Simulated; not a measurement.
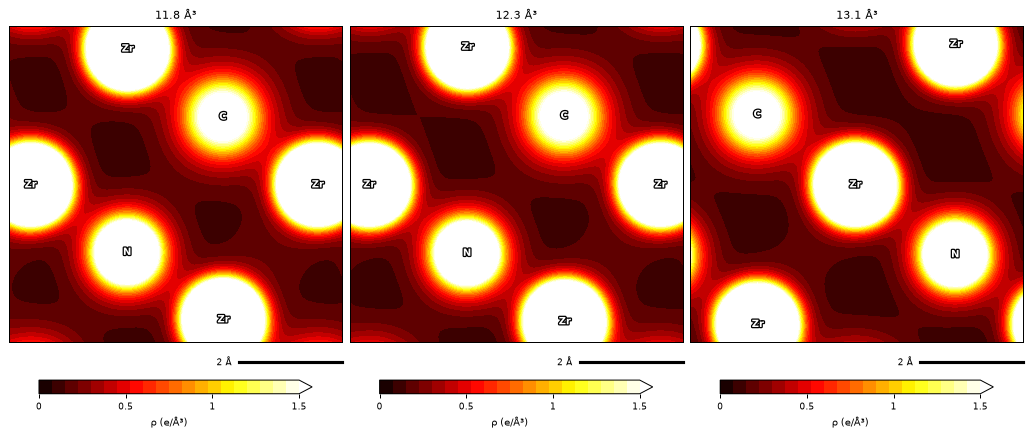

Zr2CN. The valence electron density of cells scaled evenly to different volumes (given per atom above each panel), on the (101̄) plane of each (indices in the axes of the cell below), at one length scale and on one colour scale.

A structure from a database of computed crystals, not necessarily the ambient phase.

The calculation used Kohn-Sham DFT of a periodic cell, LDA, built-in PAW.

In a PAW calculation such maps are meaningful between the atoms, not at the nuclei.

The largest cell:

```cif
data_structure
_symmetry_space_group_name_H-M 'P 1'
_symmetry_Int_Tables_number 1
_cell_length_a 3.3333
_cell_length_b 5.7735
_cell_length_c 3.3333
_cell_angle_alpha 106.778
_cell_angle_beta 60.000
_cell_angle_gamma 106.778
_cell_volume 52.38
loop_
_atom_site_label
_atom_site_type_symbol
_atom_site_fract_x
_atom_site_fract_y
_atom_site_fract_z
_atom_site_occupancy
Zr1 Zr 0.25093 0.75280 0.25093 1
Zr2 Zr 0.74907 0.24720 0.74907 1
N1 N 0.50000 0.50000 0.50000 1
C1 C 0.00000 0.00000 0.00000 1
```

| volume (Å³/atom) | Zr–C contact in the plane (Å) | ρ at its midpoint (e/Å³) | pressure (GPa) | 
| --- | --- | --- | --- |
| 11.83 | 2.270 | 0.520 | 5.4 | 
| 12.34 | 2.302 | 0.489 | −5.7 | 
| 12.59 | 2.318 | ? | ? | 
| 13.09 | 2.348 | 0.449 | −18.3 | 

Q: What values belong in the row with question marks?

A: Over the known rows ln ρ falls by 1.88 per Å of Zr–C distance (a least-squares line), which gives 0.475 e/Å³ at 2.318 Å; the calculation gives 0.475 e/Å³. For the pressure, a straight line in volume between the neighbouring rows gives −9.9 GPa; the calculation gives −10.3, lower because pressure rises ever faster on compression.

Time and hardware: 4 timed runs behind this (LDA single point; inputs of 4 atoms) needed 3.3 to 3.6 s of wall time each, on 2 threads of Intel Xeon Platinum 8259CL (Skylake/Cascade Lake). Launch command: `dft run input.yaml --threads 2 --pin off --max-ram 5632MiB --backend cpu --events-out ev --progress --plain --runs-dir out`. The hosts were shared, so the times are rough. The program was a development build.
